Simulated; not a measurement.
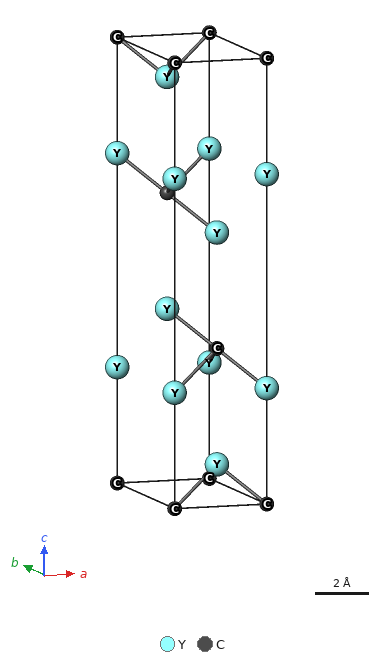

Normal modes of solid Y₂C, space group R-3m (No. 166), at the zone centre. A ball-and-stick model of the conventional cell (3 times the calculation's cell), seen from a free direction. Lengths and directions refer to the drawn axes.

All numbers below come from DFT LDA, scalar-relativistic, plane waves, PAW. Settings: plane-wave cutoff 420 eV; k-point mesh 12 × 12 × 12; occupations fermi dirac; smearing width 0.15 eV; no spin polarisation.

The frequencies depend somewhat on the k-mesh and the smearing.

Q: Give the spectrum at this point.

A: The calculation's cell holds 3 atoms, so there are 6 optical modes, in 4 levels. The optical modes span E_g + A₁g + E_u + A₂u. No level is unstable.

```json
{"level": "1", "symmetry": "E_g", "frequency (cm⁻¹)": "140", "activity": "Raman-active"}
{"level": "2", "symmetry": "A₁g", "frequency (cm⁻¹)": "229", "activity": "Raman-active"}
{"level": "3", "symmetry": "E_u", "frequency (cm⁻¹)": "366", "activity": "infrared-active"}
{"level": "4", "symmetry": "A₂u", "frequency (cm⁻¹)": "412", "activity": "infrared-active"}
```

In this calculation the crystal has no gap, so free carriers would screen its infrared response.

The displacement patterns (one member of each degenerate set):

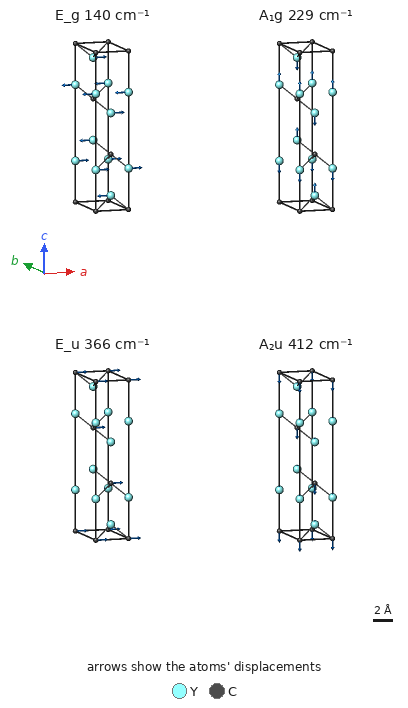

A run of the LDA phonon calculation behind this took 2.4 min of wall time on one thread of AMD EPYC 9R45 (Zen 5), with a peak memory of 1.7 GiB. The command was `dft run input.yaml --threads 1 --pin off --max-ram 3072MiB --backend cpu --events-out ev --progress --plain --runs-dir out`. The host was shared with other jobs. The program was a development build.
